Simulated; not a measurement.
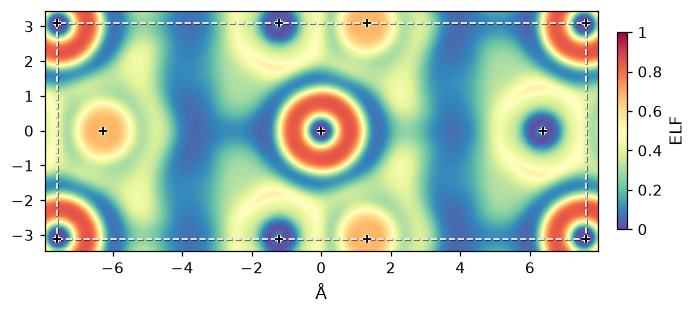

The electron localisation function on a plane through atoms (crosses mark nuclei in the plane).

Computed with an electronic-structure code, DFT r2SCAN, scalar-relativistic, plane waves, PAW.

Candidates:
A. LaGePt, a = 4.39 Å, b = 4.39 Å, c = 15.21 Å, α = 90.00°, β = 90.00°, γ = 90.00°. Space group I4₁md; a structure from a database of computed crystals, not necessarily the ambient phase; changed on purpose from its base cell (volume × 1.06, shape and atoms relaxed); computed pressure about −5 GPa in this cell.
B. LaBi, a = 4.02 Å, b = 4.02 Å, c = 3.28 Å, α = 90.00°, β = 90.00°, γ = 90.00°. Space group P4/mmm; a generated structure, not necessarily the stable one; computed pressure about 17 GPa in this cell.

Which candidate gave the map?

Answer. Candidate A: LaGePt on the (110) plane of the conventional cell, which holds La, Ge and Pt. Ge–Pt (2.54 Å): the ELF is about 0.40 at the midpoint; no shared electron pair shows on this line. La–Ge (3.34 Å): the ELF peaks at about 0.50 in the valence shell of Ge, 1.2 Å from its nucleus, and drops to about 0.10 between the two atoms (no localised pair shows between them).

Wall times: r2SCAN cell relaxation (2 atoms), 33 s on 2 threads of Intel Xeon 6975P-C (Granite Rapids); r2SCAN fixed-volume relaxation (6 atoms), 5.2 min on 4 threads of AMD EPYC 7R43 (Zen 3). The times give a sense of scale, and aren't a controlled comparison. The hosts were shared, so the times are rough. The program was a development build.
